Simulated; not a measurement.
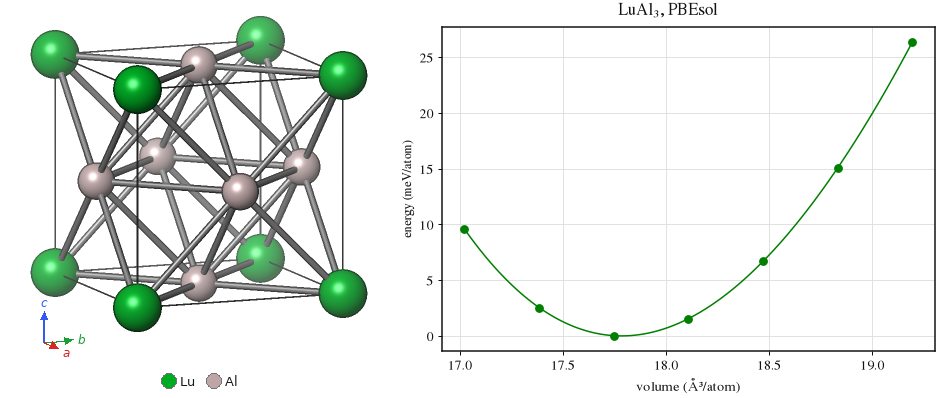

The picture above shows the energy against volume for LuAl₃, space group Pm-3m (No. 221). The conventional cell is drawn beside the plot.

The given structure:
```
Lu Al
1.0
     4.16854    0.00000    0.00000
     0.00000    4.16854    0.00000
     0.00000    0.00000    4.16854
Lu Al
1 3
Direct
  0.00000 0.00000 0.00000
  0.50000 0.00000 0.50000
  0.50000 0.50000 0.00000
  0.00000 0.50000 0.50000
```

Calculation: plane-wave DFT, no spin polarisation; energies at scaled volumes of the given cell, shape and fractions fixed, counted from the fit's minimum, third-order Birch-Murnaghan fit. Level: PBEsol.

- k mesh: 7×7×7
- occupations: Fermi–Dirac
- smearing width: 0.05 eV
- potentials: built-in PAW
- wave cutoff: 420 eV
- density cutoff: 1680 eV

This calculation gives: equilibrium volume 17.79 Å³/atom and bulk modulus 86.8 GPa.

Now Lu is replaced by Ti on all its sites, which gives TiAl₃ in the same structure. How do these quantities change?

The equilibrium volume falls from 17.79 to 15.39 Å³/atom (−13 %) and the bulk modulus rises from 86.8 to 111.5 GPa (+28 %).

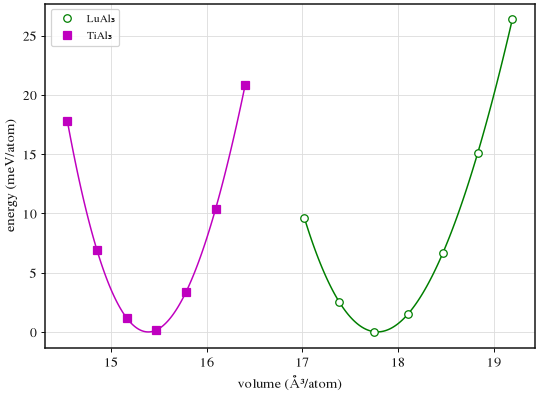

The two results together.

V0 and the bulk modulus come from third-order Birch–Murnaghan fits.

Of two timed runs behind this (PBEsol equation of state; inputs of 4 atoms), the shorter took 14 s of wall time and the longer 15 s, on one thread of Intel Xeon at 2.3 GHz. The hosts were shared, and the program was a development build.
